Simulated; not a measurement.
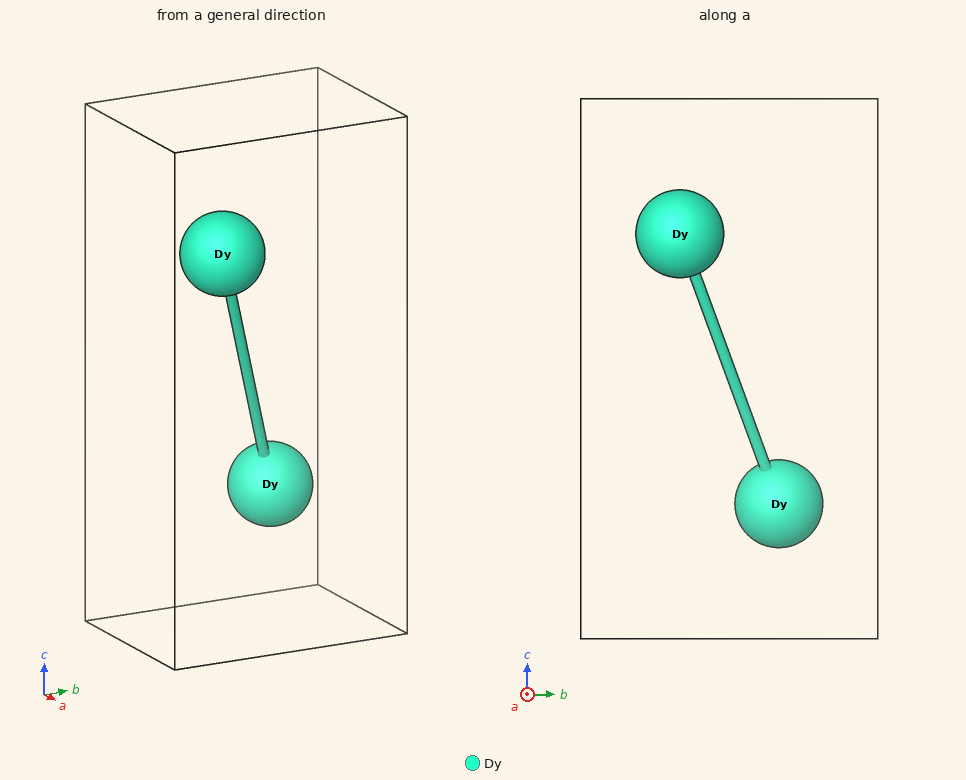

Crystal structure, ball-and-stick style, seen from a general direction and along the a axis. One conventional unit cell is outlined, and atoms on its boundary appear in each equivalent place.

Cell parameters: a = 3.59 Å, b = 3.59 Å, c = 5.65 Å, α = 90.00°, β = 90.00°, γ = 120.00°.

Treated as bonds: Dy–Dy up to 3.92 Å (cut-off distances).

> What is the cell content?

2 (dysprosium), counting shared atoms by their share.

> What space-group symmetry does the structure have?

P6_3/mmc (No. 194), with Dy on 2c.

> What is the name of this structure type?

Hexagonal close-packed (Mg type).

> What kind of network do the bonds form?

The bonds build a three-dimensional framework.

Provenance: a structure as deposited in the Crystallography Open Database. Earlier steps of the study may have refined or changed the cell and positions. It was run through an electronic-structure code as a DFT input.

Cost: the run behind this (4 atoms in its input) needed 3 min of wall time on 2 threads of Arm Neoverse V2, with a peak memory of 1.5 GiB. The host was shared with other jobs. The program was a development build.
